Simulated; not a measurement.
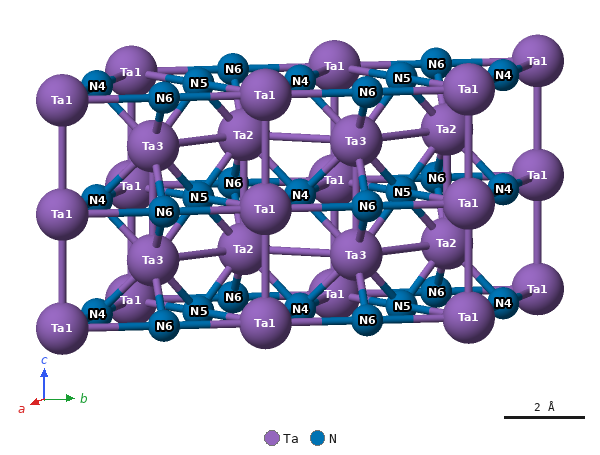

This is a crystal of TaN (set up in P6/mmm). Style: ball-and-stick. Shown: the cell of the calculation, repeated 1 × 2 × 2 with one cell outlined, slightly off an axis.

Level of theory: DFT PBEsol, scalar-relativistic, plane waves, PAW. Set-up: plane-wave cutoff 420 eV; k-point mesh 12 × 12 × 12; occupations gaussian; smearing width 0.1 eV; no spin polarisation.

The variant: Biaxial strain in the a–b plane, −6.0 %, is applied. The c axis and the atoms are relaxed.

Input
```yaml
crystal:
  lattice:
    - [4.8927840496, 0.0, 0.0]
    - [-2.4463920248, 4.2372752822, 0.0]
    - [0.0, 0.0, 3.0081165365]
  atoms:
    - { symbol: Ta, position: [0.0, 0.0, 0.0] }
    - { symbol: Ta, position: [0.3333333333, 0.6666666667, 0.5] }
    - { symbol: Ta, position: [0.6666666667, 0.3333333333, 0.5] }
    - { symbol: "N", position: [0.5, 0.0, 0.0] }
    - { symbol: "N", position: [0.5, 0.5, 0.0] }
    - { symbol: "N", position: [0.0, 0.5, 0.0] }
basis:
  ecutwfc: 420
kpoints:
  mp_grid: { grid: [12, 12, 12] }
hamiltonian:
  xc: pbesol
scf:
  occupations: { method: gaussian, width: 0.1 }
output:
  forces: true
  stress: true
  eigenvalues: true
relax:
  adjacent_minimum: "off"
  f_tol: 0.008
  max_steps: 40
  cell: { stress_tol: 0.015, fix: [a, b, gamma] }
```

Command:
```bash
dft run input.yaml --threads 1 --pin off --max-ram 2560MiB --backend cpu --events-out ev --progress --plain --runs-dir out
```

Q: Predict the response.

A: Energy change: +132 meV per atom. Pressure: 0.0 GPa before, 20.8 GPa after. The principal stresses (compression positive) are 0.0 GPa along c and 31.1 GPa across it. Both are metals. The drawn cell changes as follows: a = b 5.205 → 4.893 Å (−6.0 %), c 2.904 → 3.037 Å (+4.6 %); the volume changes by −7.6 %. The atoms keep their places relative to the cell (all moves are under 0.005 Å). Among the bonded contacts that change: Ta–Ta 3.005 → 2.825 Å, N–Ta 2.603 → 2.446 Å, Ta–Ta 2.904 → 3.037 Å, N–Ta 2.089 → 2.074 Å. The space group stays P6/mmm (No. 191).

Drawn alike, the variant:

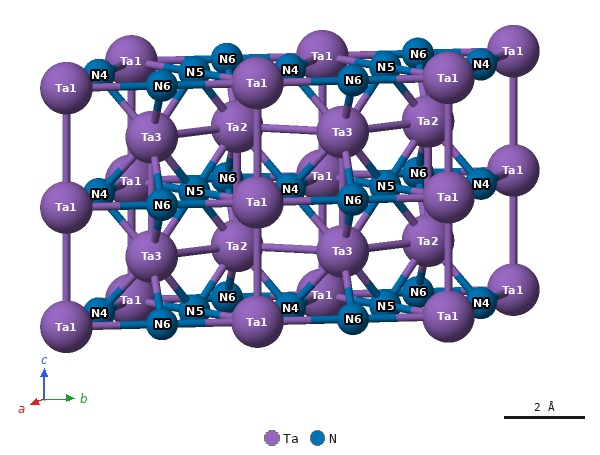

Wall-clock times with 6 atoms in the input, where recorded: PBEsol single point, 14 s on one thread of Arm Neoverse V1; PBEsol cell relaxation, 1.9 min on one thread of Arm Neoverse V2. Each time covers all that its run computed. The hosts were shared, and the program was a development build.
